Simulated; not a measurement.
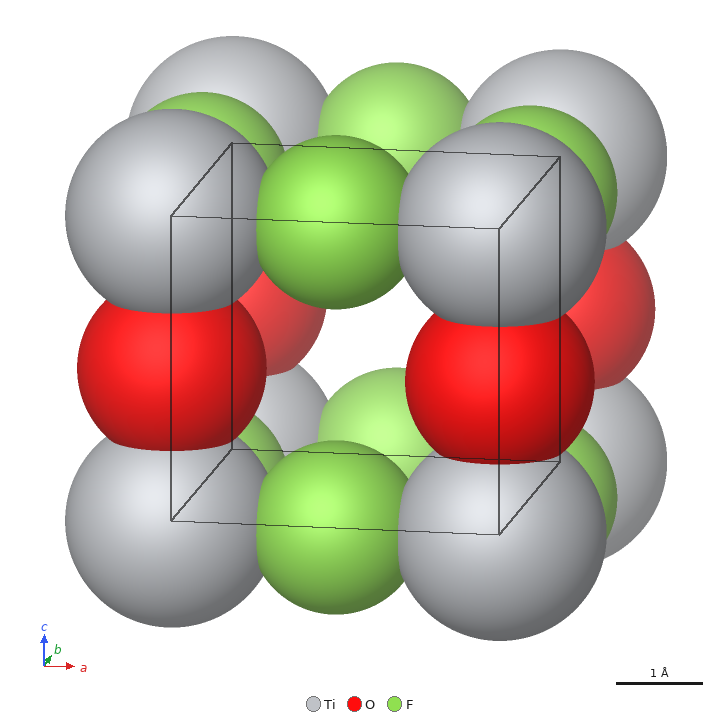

An orthographic space-filling view of the structure, slightly off an axis. Lines trace the edges of the conventional unit cell.

TiOF2, space group P4/mmm (No. 123), a = 3.904 Å, b = 3.904 Å, c = 3.664 Å, α = 90.00°, β = 90.00°, γ = 90.00°. Its origin is a structure listed in the Materials Project. Earlier steps of the study may have refined or changed the cell and positions. It was run through an electronic-structure code as a DFT input.

This one geometry was computed with an electronic-structure code (DFT, plane waves, PAW) at six levels of theory: Hartree-Fock, LC-wPBE, dielectric-dependent PBE0 (fraction 1/eps_inf of PBE), PBE0, PBE and LDA. It was relaxed beforehand with r2SCAN.

Q: Which level gives the highest pressure at this volume, and what does that say about its equilibrium volume?

A: Highest: PBE (3.8 GPa), which points to the largest equilibrium volume. Lowest, with the smallest volume: LDA (-4.7 GPa). Levels within 0.5 GPa of each other can't be told apart.

Q: How does the band gap change with the level of theory?

A: LDA: a gap of 2.14 eV, direct; PBE: a gap of 2.24 eV, indirect, though the smallest direct gap is only 2 meV larger; dielectric-dependent PBE0 (fraction 1/eps_inf of PBE): a gap of 4.30 eV, indirect, though the smallest direct gap is only 3 meV larger; PBE0: a gap of 4.57 eV, indirect, though the smallest direct gap is only 3 meV larger; LC-wPBE: a gap of 9.01 eV, indirect, though the smallest direct gap is only 4 meV larger; Hartree-Fock: a gap of 12.72 eV, indirect, though the smallest direct gap is only 8 meV larger.

Q: Collect the results in a table.

A:
| level | cutoff (eV) | k-mesh of the run's cell | gap (eV) | pressure (GPa) |
| --- | --- | --- | --- | --- |
| Hartree-Fock | 420 | 4×4×6 | 12.72 | -2.7 |
| LC-wPBE | 420 | 4×4×6 | 9.01 | -2.2 |
| dielectric-dependent PBE0 (fraction 1/eps_inf of PBE) | 420 | 4×4×6 | 4.30 | -0.8 |
| PBE0 | 420 | 4×4×6 | 4.57 | -1.3 |
| PBE | 420 | 6×6×8 | 2.24 | 3.8 |
| LDA | 420 | 6×6×8 | 2.14 | -4.7 |

Gaps are taken on the k-mesh, the band path or extra points of each run.

Run times: 6 timed runs behind this (inputs of 4 atoms) needed 2.3 to 60 s of wall time each (median 32 s), on 2 threads of Arm Neoverse V2. Among them: LDA single point, 2.3 s; PBE band structure, 2.7 s; LC-wPBE single point, 25 s; PBE0 single point, 39 s. Launch command: `dft run input.yaml --threads 2 --pin off --max-ram 2211MiB --backend cpu --events-out ev --progress --plain --runs-dir out`. Each time covers all that its run computed. The hosts were shared with other jobs. The program was a development build.
